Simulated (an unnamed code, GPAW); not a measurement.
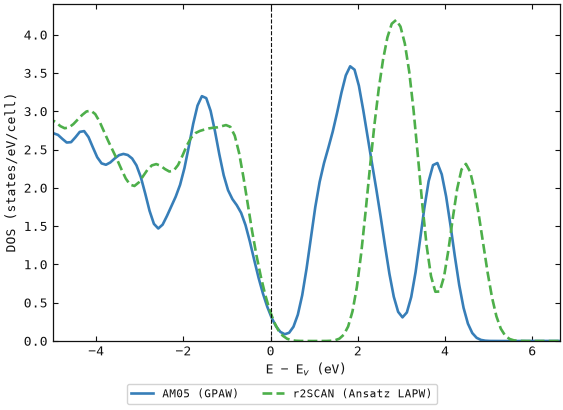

Total densities of states of CdI2-type MnO2, space group P-3m1 (No. 164), 3 atoms in the cell (a = 2.857 Å, c = 4.601 Å (hexagonal axes)), by two methods on the same cell. The DOS curves are built from the levels of the k mesh with Gaussians 0.55 eV wide, which also blur the band edges; ripples of that width can come from the mesh. Each is counted from its own valence-band top.

**What changes from one method to the other?**

AM05 (GPAW) gives a gap of 0.63 eV and r2SCAN (unnamed-code LAPW) gives a gap of 1.94 eV.

Settings. AM05 (GPAW): PAW data sets generated in the run's folder for this functional, collinear spin, ferromagnetic start, no spin-orbit coupling, 9×9×5 k mesh, 650 eV cutoff, Fermi-Dirac smearing of 0.05 eV (GPAW 26.7.0). r2SCAN (unnamed-code LAPW): all-electron LAPW, collinear spin, ferromagnetic start, no spin-orbit coupling, 11×11×6 k mesh, Fermi-Dirac smearing of 0.05 eV (unnamed code).

Gaps are the smallest over all k points computed. The two runs differ in program as well. The run ends ferromagnetic, with 3.00 μB a cell. A cell with one magnetic atom can't hold antiferromagnetic order, which such compounds often take. LDA, GGA and most meta-GGA functionals understate gaps. Most measured crystals of this composition in the Crystallography Open Database have another space group (No. 136). An odd mesh through Γ misses points on the zone boundary, where band edges often lie.

Wall-clock times with 3 atoms in the input: r2SCAN band structure in the unnamed code, 2 min on 4 threads of Intel Xeon at 2.5 GHz (Skylake/Cascade Lake). Time covers all that its run computed. The hosts were shared, so the times are rough. The unnamed code was a development build.
